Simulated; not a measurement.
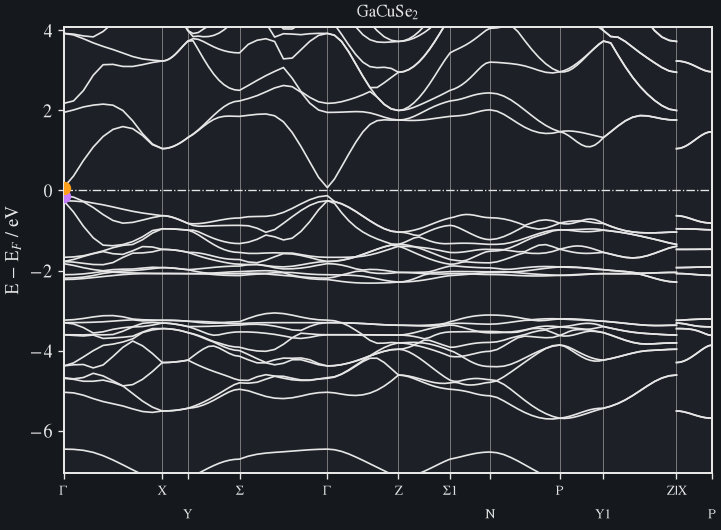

Describe the figure.

Band structure of chalcopyrite-type GaCuSe2, space group I-42d, 8 atoms in the primitive cell (a = 5.619 Å, c = 11.026 Å (tetragonal axes)). Method: BLYP, built-in PAW, no spin polarisation, no spin-orbit coupling, 7×7×7 k mesh, 420 eV cutoff, Fermi-Dirac smearing of 0.05 eV. Energies are counted from the Fermi level.

The bands leave a gap. The gap along this path is 0.20 eV and direct: both edges lie at Γ. The top valence level at Γ is a single band, not degenerate (spin aside). The next level lies only 0.13 eV lower. The top valence band spans 0.9 eV and the lowest conduction band 1.9 eV. The direct gaps are 2.80 eV at Z, 2.14 eV at Y1 and 2.14 eV at Y.

Spin-orbit coupling is left out, which matters for Se. The PAW data sets were made with another functional. LDA, GGA and most meta-GGA functionals understate gaps. The cell is at 7 GPa in this functional. In reduced coordinates of the cell that was run, X is (0, 0, 0.5), Y is (−0.13, 0.13, 0.5), Σ is (−0.315, 0.315, 0.315), Z is (0.5, 0.5, −0.5), Σ1 is (0.315, 0.685, −0.315), N is (0, 0.5, 0), P is (0.25, 0.25, 0.25) and Y1 is (0.5, 0.5, −0.13).

The BLYP band structure behind this (8 atoms in its input) took 42 s (wall time) on 4 threads of Arm Neoverse V2, with a peak memory of 1.2 GiB. The command was `dft run input.yaml --threads 4 --pin off --max-ram 11264MiB --backend cpu --events-out ev --progress --plain --runs-dir out`. The host was shared, so the time is rough. The program was a development build.
